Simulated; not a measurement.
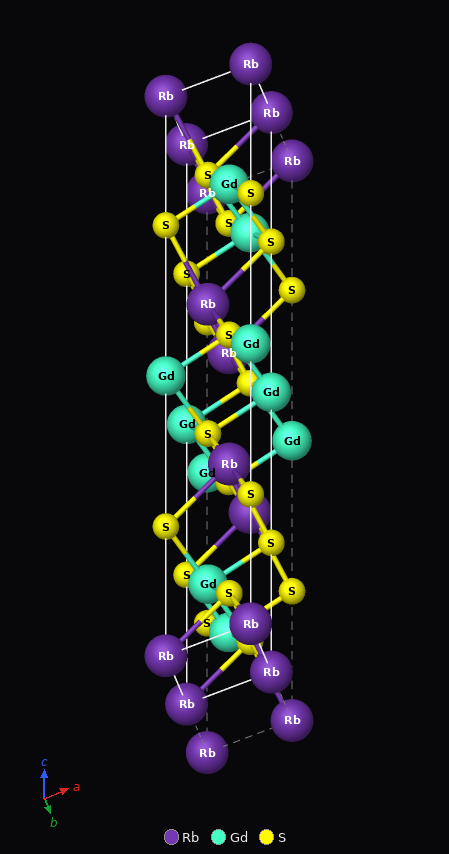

The figure gives a ball-and-stick picture of the atoms, viewed from a general direction. A 1×2×1 array of cells is drawn; the conventional unit cell has the solid edges. Cell: a = 4.131 Å, b = 4.131 Å, c = 23.032 Å, α = 90.00°, β = 90.00°, γ = 120.00°.

In words:

- The formula is RbGdS₂.
- The structure has R-3m (No. 166) symmetry and a rhombohedral (trigonal R) lattice.
- It belongs to the family called α-NaFeO₂ type.
- In the cell are 3 Rb, 3 Gd, 6 S, which makes 3 formula units.
- About every Rb there are six S in a distorted octahedral arrangement at about 3.4 Å. Each Gd has six S in a distorted octahedral arrangement at about 2.8 Å. About every S there are three Rb and three Gd in a distorted octahedral arrangement (about 3.4 Å to Rb, 2.8 Å to Gd).
- With all bonds counted the structure is a three-dimensional framework. Leaving out the bonds to Rb, what remains is GdS2 layers parallel to (001).

It derives from a measured structure from the Crystallography Open Database, scaled to 96.9 % of the listed volume. What is shown is the relaxed result from the program, DFT, PAW plane waves, PBE, spin-orbit.

The run behind this (4 atoms in its input) needed 4.8 min of wall time on 2 threads of Intel Xeon Platinum 8259CL (Skylake/Cascade Lake), with a peak memory of 1.2 GiB. Launch command: `dft run input.yaml --threads 2 --pin off --max-ram 2560MiB --backend cpu --events-out ev --progress --plain --runs-dir out`. The host was shared, so the time is rough. The program was a development build.
